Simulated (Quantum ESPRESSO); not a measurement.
# Energy of C along an even scaling of the cell

System: C (Fd-3m, 2 atoms in the cell).
Method: Kohn-Sham DFT of a periodic cell, PBE, SSSP 1.3 efficiency PBE, no spin polarisation (Quantum ESPRESSO 7.5).

The 7 runs differ only in the geometry, by an even scaling of the cell at fixed fractional positions. The structure derives from an entry of the Crystallography Open Database.

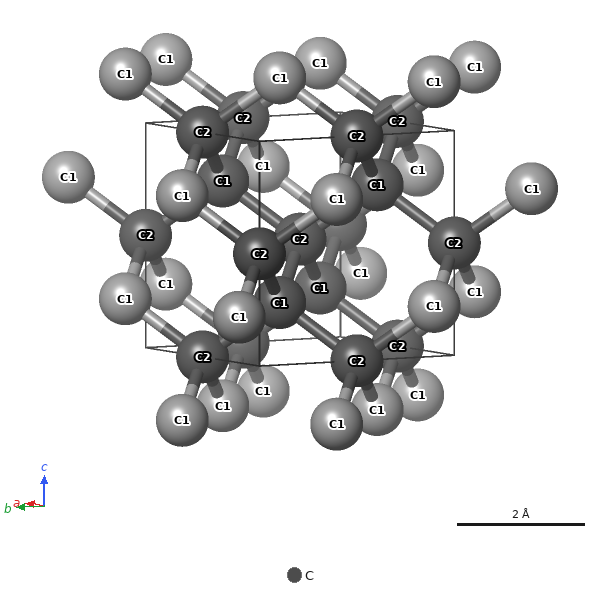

Figure 1. The structure of run 4 (ball-and-stick view of the cell 4 times as large as that of the calculation, set on its symmetry axes, seen at an oblique angle; neighbours outside the cell are drawn fainter; atoms are numbered from 1 in the order of the input).

### Input of run 4
```
&CONTROL
  calculation = 'scf'
  prefix = 'pwscf'
  outdir = './tmp'
  pseudo_dir = './pseudo'
  tprnfor = .true.
  tstress = .true.
  disk_io = 'nowf'
/
&SYSTEM
  ibrav = 0
  nat = 2
  ntyp = 1
  ecutwfc = 55
  ecutrho = 440
  nbnd = 9
  occupations = 'smearing'
  smearing = 'fd'
  degauss = 0.00367493
/
&ELECTRONS
  conv_thr = 4d-10
  electron_maxstep = 120
  mixing_beta = 0.5
/
ATOMIC_SPECIES
C     12.0110 C.pbe-n-kjpaw_psl.1.0.0.UPF
CELL_PARAMETERS angstrom
   0.0000000000    1.7833700000    1.7833700000
   1.7833700000    0.0000000000    1.7833700000
   1.7833700000    1.7833700000    0.0000000000
ATOMIC_POSITIONS crystal
C      0.7500000000    0.7500000000    0.7500000000
C      0.5000000000    0.5000000000    0.5000000000
K_POINTS automatic
13 13 13 0 0 0
```

Command:
```bash
OMP_NUM_THREADS=1 pw.x -in pw.in > pw.out
```

Run 3 differs from it as follows:
```diff
-   0.0000000000    1.7833700000    1.7833700000
-   1.7833700000    0.0000000000    1.7833700000
-   1.7833700000    1.7833700000    0.0000000000
+   0.0000000000    1.7714007132    1.7714007132
+   1.7714007132    0.0000000000    1.7714007132
+   1.7714007132    1.7714007132    0.0000000000
```

### Results, with one run withheld

```csv
run,volume per atom (Å³),"free energy per atom, from the lowest run given (meV)",pressure (GPa),gap on the mesh (eV)
1,5.332,35.90,32.60,4.29
2,5.445,16.61,21.40,4.25
3,5.558,?,?,?
4,5.672,0.00,1.94,4.16
5,5.785,1.39,−6.49,4.11
6,5.899,8.51,−14.18,4.07
7,6.012,20.82,−21.17,4.03
```

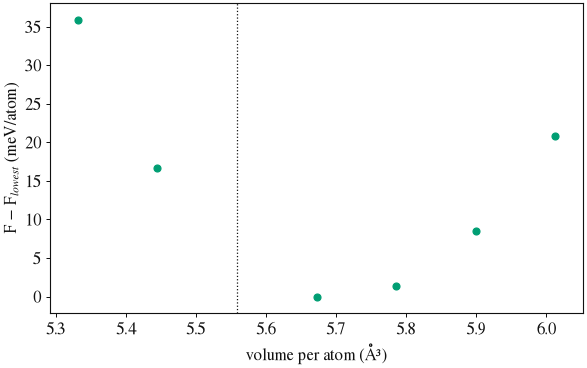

Figure 2. Free energy per atom of the runs given; the dotted line marks run 3.

Estimate the energy of run 3 from the others.

A cubic polynomial in V^(−2/3) (the Birch–Murnaghan form), fitted to the 6 runs given, misses them by at most 0.03 meV per atom. With x = V^(−2/3) − 0.31404 Å⁻², it reads F = −0.13684 + 253.49 x + 1.7696e+05 x² − 73436 x³ (meV per atom). At run 3 it gives 4.89 meV per atom, and the run itself gives 4.86. The slope of the fit gives a pressure −dF/dV of 11.63 GPa there, and the run prints 11.22 GPa. The two needn't agree exactly: the fit is approximate, and the printed stress carries an error of its own. The fit has its minimum at 5.702 Å³ per atom, where V d²F/dV² gives 434 GPa: the bulk modulus at this level, since symmetry fixes the shape and the positions. The gap on the mesh goes, without turning, from 4.29 eV in run 1 to 4.03 eV in run 7; run 3 has 4.20 eV. These are gaps of this functional on this mesh, which can miss the band edges; they aren't the measured gap.

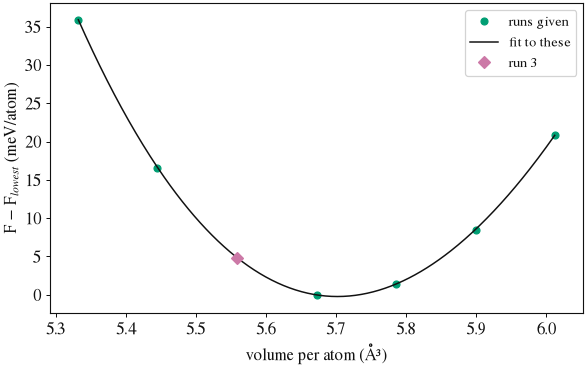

Figure 3. The fit and the withheld run.

### Some lines of the output (run 3)
```
[...]
     unit-cell volume          =      75.0200 (a.u.)^3
     number of k points=    84  Fermi-Dirac smearing, width (Ry)=  0.0037
     total energy              =     -36.86749865 Ry
     total energy              =     -36.86498684 Ry
     total energy              =     -36.86655686 Ry
     total energy              =     -36.86658895 Ry
     total energy              =     -36.86659017 Ry
     total energy              =     -36.86659019 Ry
     the Fermi energy is    15.9296 ev
!    total energy              =     -36.86659019 Ry
     The total energy is F=E-TS. E is the sum of the following terms:
     Computing stress (Cartesian axis) and pressure
          total   stress  (Ry/bohr**3)                   (kbar)     P=      112.15
```

Timing: 7 timed runs behind this (PBE single point; inputs of 2 atoms) took 5.6 to 5.8 s of wall time each (median 5.7 s), on one thread of Arm Neoverse V1. The hosts were shared with other jobs, which can slow a run.
